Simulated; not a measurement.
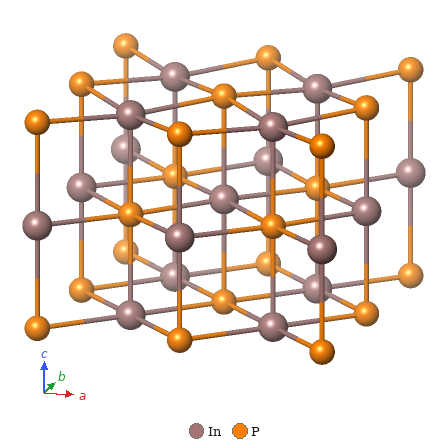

System: CO on a slab of content InP. The picture shows the clean slab (repeated in the plane, vacuum cut away).

The given structure:
```
CELL_PARAMETERS angstrom
7.73370 0.00000 0.00000
0.00000 7.73370 0.00000
0.00000 0.00000 22.46860
ATOMIC_POSITIONS crystal
In 0.25000 0.25000 0.37831
In 0.25000 0.75000 0.37831
In 0.75000 0.25000 0.37831
In 0.75000 0.75000 0.37831
P 0.50000 0.50000 0.37831
P 0.50000 0.00000 0.37831
P 0.00000 0.50000 0.37831
P 0.00000 0.00000 0.37831
In 0.50000 0.50000 0.50124
In 0.50000 0.00000 0.50124
In 0.00000 0.50000 0.50124
In 0.00000 0.00000 0.50124
P 0.75000 0.75000 0.49883
P 0.75000 0.25000 0.49883
P 0.25000 0.75000 0.49883
P 0.25000 0.25000 0.49883
In 0.75000 0.75000 0.61788
In 0.75000 0.25000 0.61788
In 0.25000 0.75000 0.61788
In 0.25000 0.25000 0.61788
P 0.00000 0.00000 0.62488
P 0.00000 0.50000 0.62488
P 0.50000 0.00000 0.62488
P 0.50000 0.50000 0.62488
```

How it was computed, with an electronic-structure code: adsorption at several starting sites on a slab cut from the named crystal, one adsorbate a surface cell, the lower planes held, the adsorption energy counts from the clean slab and the free, spin-polarised adsorbate, negative where bound, plane waves with PAW datasets, Γ-centred k mesh. Level: PBE with D3(BJ), no spin polarisation.

```
                   setting             value
           crystal formula               InP
crystal space group number               225
            Miller index h                 1
            Miller index k                 0
            Miller index l                 0
                 top plane               InP
              bottom plane               InP
                    planes                 3
              surface cell            (2, 2)
     slab thickness as cut            5.47 Å
                    vacuum              17 Å
              surface area          59.81 Å²
               wave cutoff            420 eV
                    k mesh             4×4×1
               occupations          Gaussian
            smearing width            0.1 eV
                  boundary  dipole corrected
                 adsorbate                CO
```

Sites are named by a rule of distances and placed in fractions of the cell vectors a and b; the slab's top layers relax too; key: 1 = top site at (0.50, 0.50); 2 = hollow site at (0.50, 0.25).

What does the calculation give for the adsorption energy of each starting site?

Among these starts the lowest is no. 1, at −1.086 eV; no. 2 is 0.691 eV higher.

```
starting site  adsorption energy (eV)  height over highest slab atom (Å)  dipole change (e Å)
        no. 1                  -1.086                              1.674               -0.061
        no. 2                  -0.395                              1.255               -0.284
```

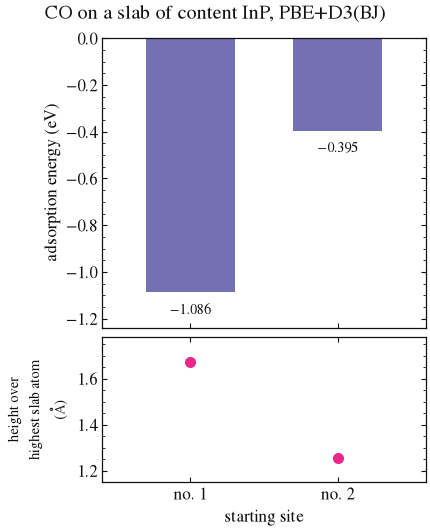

Note: no spin polarisation, a magnetic state may lie lower; xc potential rough in thin density.

Timing: 3 timed runs behind this (PBE+D3(BJ) relaxation; inputs of 24 to 26 atoms) took 1.8 to 13 min of wall time each, on 4 threads of Arm Neoverse V2. Launch command: `dft run input.yaml --threads 4 --pin off --max-ram 10240MiB --backend cpu --events-out ev --progress --plain --runs-dir out`. The hosts were shared with other jobs. The program was a development build.
